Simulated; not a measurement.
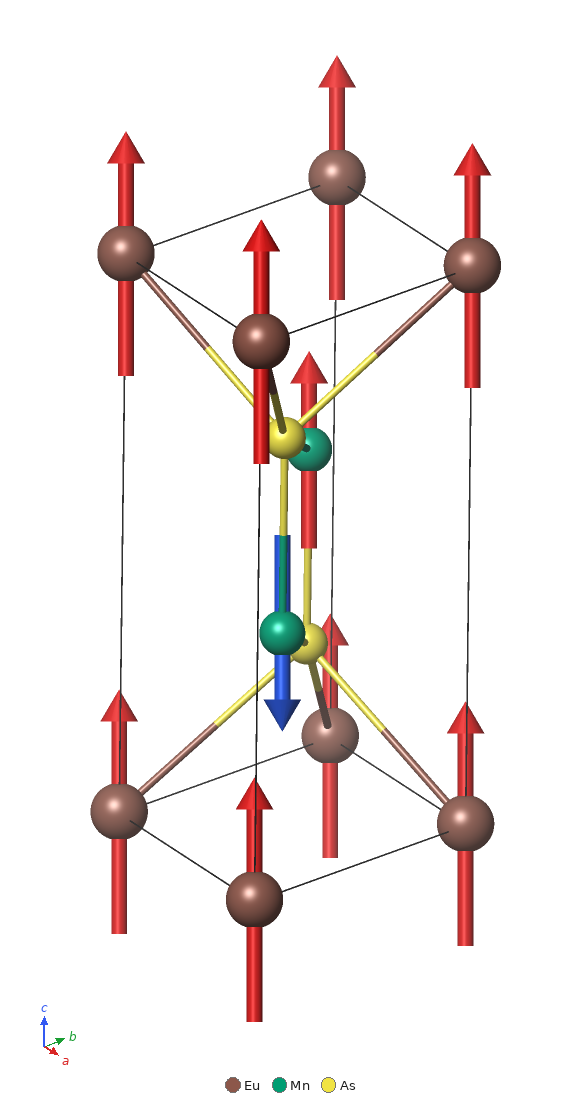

The figure gives a ball-and-stick picture of the atoms, viewed slightly off an axis. The simulation cell is drawn as a box. Arrows are the site magnetic moments above 0.25 μB (those induced on non-metal atoms are left out); longer means larger, and red and blue are up and down (without spin-orbit coupling the axis itself is arbitrary).

This is the state reached for EuMn₂As₂. The numbers come from DFT PBE, scalar-relativistic, plane waves, PAW, using plane waves up to 420 eV, the zone sampled with 8×8×4 points, Gaussian smearing of 0.05 eV, collinear spins.

Characterise the magnetic order.

Answer. Ferrimagnetic (within this cell). Site moments: 1 Eu +6.7 μB, 1 Mn +3.5 μB and 1 Mn −3.4 μB. The net spin moment of the whole cell is 6.9 μB.

It goes back to a structure as deposited in the Crystallography Open Database. The cell was then strained or its atoms displaced on purpose. It was run through an electronic-structure code as a DFT input.

Time and hardware: the PBE single point behind this (5 atoms in its input) took 65 s of wall time on 4 threads of AMD EPYC 7R43 (Zen 3), with a peak memory of 1.3 GiB. The host was shared, and the program was a development build.
